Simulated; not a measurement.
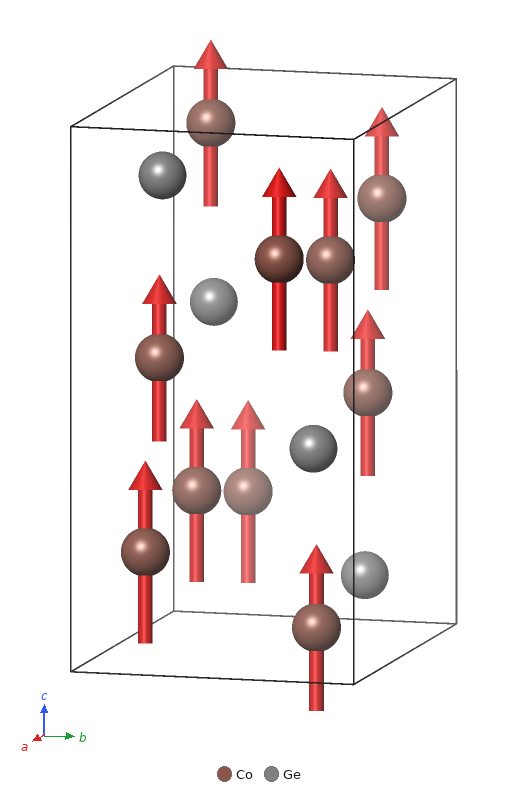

Crystal structure, spheres-only style, seen slightly off an axis. The frame is the simulation cell; atoms at its boundary are shown with their periodic copies. Arrows are the site magnetic moments above 0.25 μB; longer means larger, and red and blue are up and down (without spin-orbit coupling the axis itself is arbitrary).

This is the state reached for Co2Ge. Calculation details: DFT PBE, scalar-relativistic, plane waves, PAW; a basis cut at 420 eV, 8×10×6 k-mesh, Gaussian smearing of 0.1 eV, collinear spins.

### What order do the moments form, and how large are they?

Ferromagnetic (within this cell). Site moments: 8 Co +0.5 to +0.8 μB. The net spin moment of the whole cell is 5.0 μB, including what lies between the atoms and on sites without an arrow.

Origin of the cell: a structure listed in the Materials Project. Relaxation method: DFT PBE, scalar-relativistic, plane waves, PAW.

Time and hardware: the PBE cell relaxation behind this (12 atoms in its input) needed 8.9 min of wall time on 4 threads of Intel Xeon Platinum 8488C (Sapphire Rapids), with a peak memory of 2.9 GiB. The host was shared, and the program was a development build.
